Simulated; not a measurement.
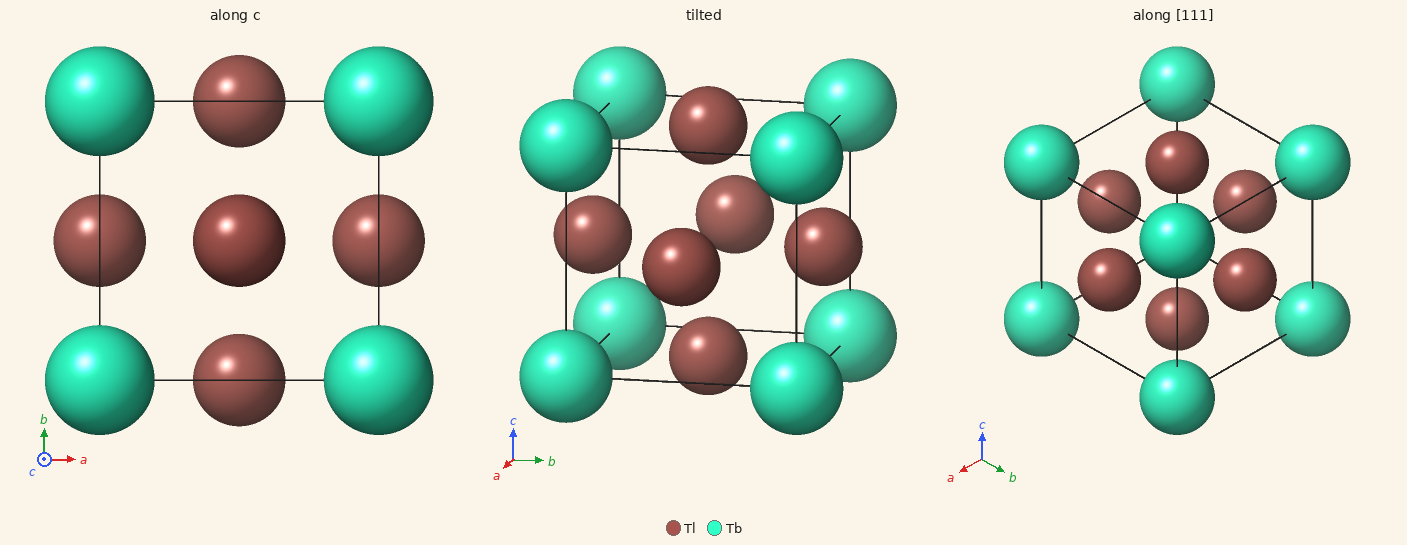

An orthographic spheres-only view of the structure, along the c axis, slightly off an axis and along [111]. The conventional unit cell is outlined; an atom on or near a face, edge or corner is repeated at each equivalent position.

The lattice constants are a = 4.73 Å, b = 4.73 Å, c = 4.73 Å, α = 90.00°, β = 90.00°, γ = 90.00°.

**What is the formula unit?**

TbTl3. The cell holds 1 Tb, 3 Tl, counting shared atoms by their share.

**Identify the space group.**

Pm-3m (No. 221), with Tl on 3c and Tb on 1a.

**Name the structure type.**

Cu₃Au (L1₂) type.

Where the cell comes from: a structure as deposited in the Crystallography Open Database, scaled to 103.6 % of the listed volume. No relaxation was applied. It went into a calculation with the program.

Timing: the run behind this (8 atoms in its input) took 6.7 min on 2 threads (processor not recorded). The program was a development build.
